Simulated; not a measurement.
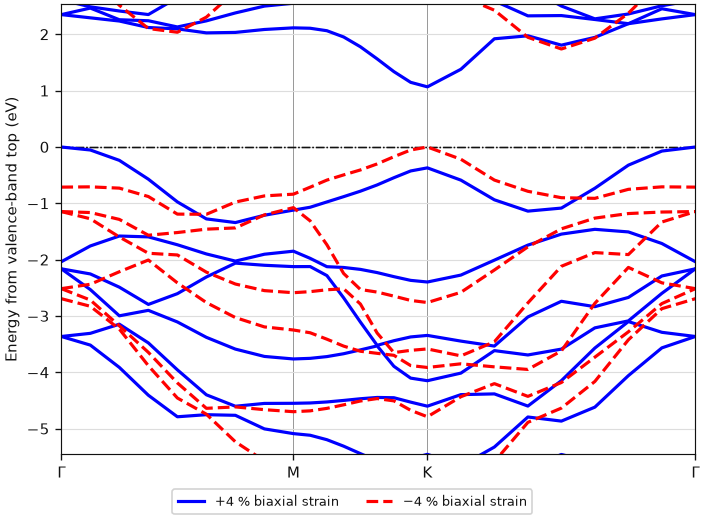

Band structures of WS2 (slab), 3 atoms in the cell, in two conditions, on a common k axis. Each is counted from its own valence-band top. Computed with an electronic-structure code: DFT PBE+D3(BJ), scalar-relativistic, plane waves, PAW, no spin polarisation.

What does the change do to the gap?

Answer. With +4 % biaxial strain the gap along the path is 1.07 eV, indirect; with −4 % biaxial strain the gap along the path is 1.74 eV, indirect. The change is 0.67 eV from the first to the second.

Spin-orbit coupling is left out, which matters for W.

Of two timed runs behind this (PBE+D3(BJ) relaxation; inputs of 3 atoms), the shorter took 41 s of wall time and the longer 51 s, on one thread of Arm Neoverse V2. The hosts were shared, and the program was a development build.
